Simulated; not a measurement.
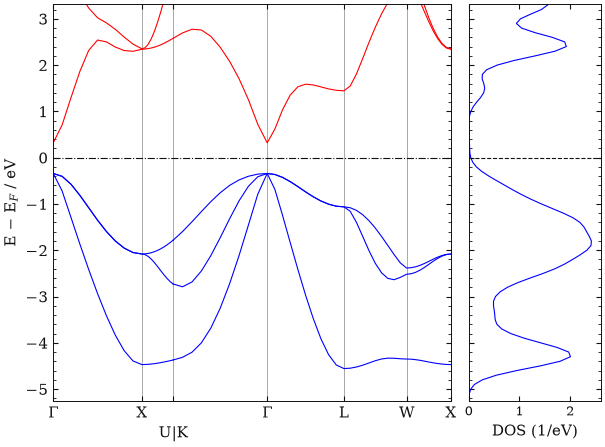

Band structure and density of states. Energies are counted from the Fermi level. The DOS curve is built from the levels of the k mesh with Gaussians 0.55 eV wide, which also blur the band edges; ripples of that width can come from the mesh.

**Which of these calculations gave it?**
A. TlCu$_{2}$S$_{2}$, space group I4/mmm, 5 atoms in the primitive cell (a = 3.777 Å, c = 13.379 Å (tetragonal axes)); PBE
B. SrCo$_{2}$P$_{2}$, space group I4/mmm, 5 atoms in the primitive cell (a = 3.794 Å, c = 11.610 Å (tetragonal axes)); LDA+SOC
C. zincblende CdTe, space group F-43m, 2 atoms in the primitive cell, relaxed with r2SCAN (cubic a = 6.560 Å); PBE

C. The bands leave a gap. The gap along this path is 0.66 eV and direct: both edges lie at Γ. Three bands meet at the valence-band top at Γ: it is triply degenerate (spin aside). The direct gaps are 4.42 eV at X, 2.51 eV at L and 0.66 eV at Γ. A face-centred cubic lattice: the path Γ–X–U|K–Γ–L–W–X runs through the special points of its Brillouin zone.

PBE, built-in PAW set, no spin polarisation, no spin-orbit coupling, 6×6×6 k mesh, 420 eV cutoff, Fermi-Dirac smearing of 0.02 eV.

Spin-orbit coupling is left out, which matters for Te. LDA, GGA and most meta-GGA functionals understate gaps.

Wall-clock times: PBE band structure (2 runs, 2 to 5 atoms), 2.5 to 13 s each on 2 to 4 threads of Arm Neoverse V2; LDA band structure with spin-orbit coupling (5 atoms), 3.3 min on 2 threads of Intel Xeon Platinum 8259CL (Skylake/Cascade Lake). Each time covers all that its run computed. The hosts were shared, so the times are rough. The program was a development build.
